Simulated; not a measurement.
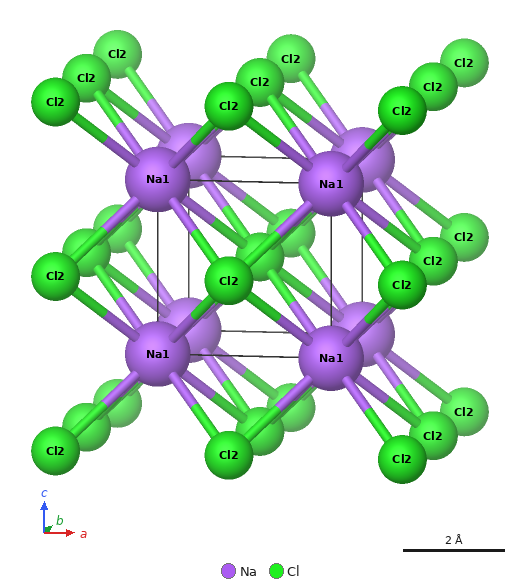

The starting point is a symmetric starting cell of NaCl. Style: ball-and-stick. Shown: the cell of the calculation, slightly off an axis.

Level of theory: DFT r2SCAN, scalar-relativistic, plane waves, PAW. Set-up: plane-wave cutoff 500 eV; k-point mesh 6 × 6 × 6; occupations gaussian; smearing width 0.02 eV; no spin polarisation.

The variant: All lengths are scaled by −2.4 % (volume −7.0 %), the atoms keeping their fractional coordinates. No relaxation follows. The starting cell wasn't computed here and needn't be at equilibrium, so the pressure needn't be due to the change alone.

Input file:
```yaml
crystal:
  lattice:
    - [3.418487659, 0.0, 0.0]
    - [0.0, 3.418487659, 0.0]
    - [0.0, 0.0, 3.418487659]
  atoms:
    - { symbol: Na, position: [0.0, 0.0, 0.0] }
    - { symbol: Cl, position: [0.5, 0.5, 0.5] }
basis:
  ecutwfc: 500
kpoints:
  mp_grid: { grid: [6, 6, 6] }
hamiltonian:
  xc: r2scan
scf:
  occupations: { method: gaussian, width: 0.02 }
output:
  forces: true
  stress: true
  eigenvalues: true
```

What is the effect?

Answer. The pressure is 1.2 GPa (not all of it need come from the change, since the unchanged cell can be under pressure at this level too). All forces vanish by symmetry. Near-neighbour distances before and after: Cl–Na 3.033 → 2.960 Å. The space group stays Pm-3m (No. 221).

The changed structure in the same view:

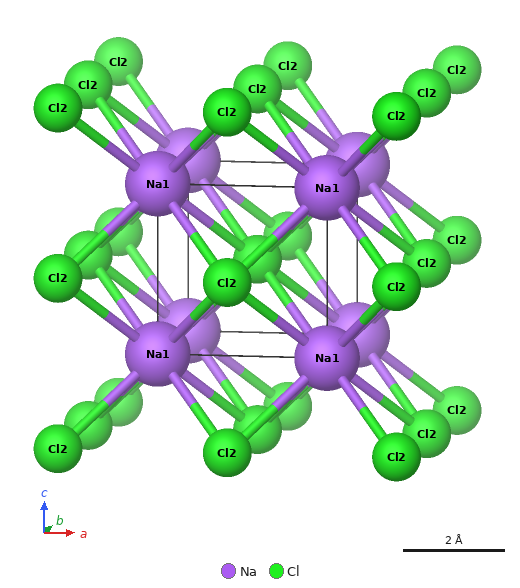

Cost: the r2SCAN single point behind this (2 atoms in its input) took 3.5 s (wall time) on one thread (processor not recorded). The program was a development build.
